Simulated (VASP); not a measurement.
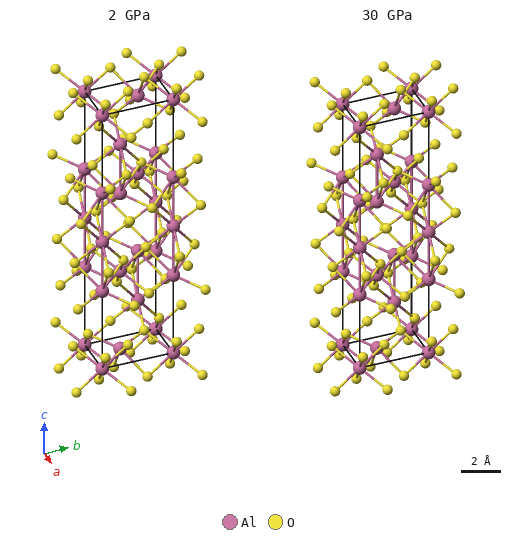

Solid Al$_{2}$O$_{3}$ (set up in R-3), relaxed (cell and atoms) at several target pressures. The picture shows the first and the last member. Style: ball-and-stick. Shown: the conventional cell (3 times the calculation's cell), slightly off an axis. Lengths and directions refer to the drawn axes.

Computed with VASP 6.6.1: PBE, VASP PAW PBE potentials, recommended. (plane-wave cutoff 600 eV; k-point mesh 5 × 5 × 5; occupations fermi-dirac; smearing width 0.05 eV; no spin polarisation)

| pressure (GPa) | volume (Å³/atom) | a (Å) | c (Å) |
| --- | --- | --- | --- |
| 2 | 9.102 | 4.834 | 13.494 |
| 5 | ? | ? | ? |
| 10 | 8.757 | 4.783 | 13.261 |
| 20 | 8.407 | 4.729 | 13.022 |
| 30 | 8.119 | 4.683 | 12.822 |

Q: One row is withheld. What does the calculation give there?

A: A parabola through three neighbouring rows (2, 10, 20) gives, with Lagrange weights, (0.5208)(9.102) + (0.5625)(8.757) + (−0.0833)(8.407) = 8.966 Å³/atom. The calculation gives 8.963 Å³/atom (a = 4.814 Å, c = 13.398 Å). The estimate is 0.003 Å³/atom too high. From the first member to the last: Al–Al 2.612 → 2.515 Å, Al–O 1.931 → 1.846 Å, Al–O 1.841 → 1.783 Å.

The whole series:

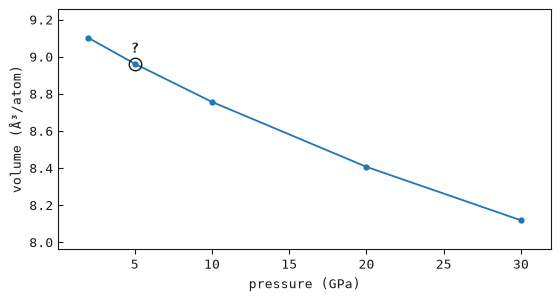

Cost: 5 timed runs behind this (PBE cell relaxation; inputs of 10 atoms) took 2.9 to 6.1 min of wall time each (median 4.2 min), on one MPI rank of Intel Xeon 6975P-C (Granite Rapids). Launch command: `mpirun -np 1 vasp_std > vasp.out`. The hosts were shared with other jobs.
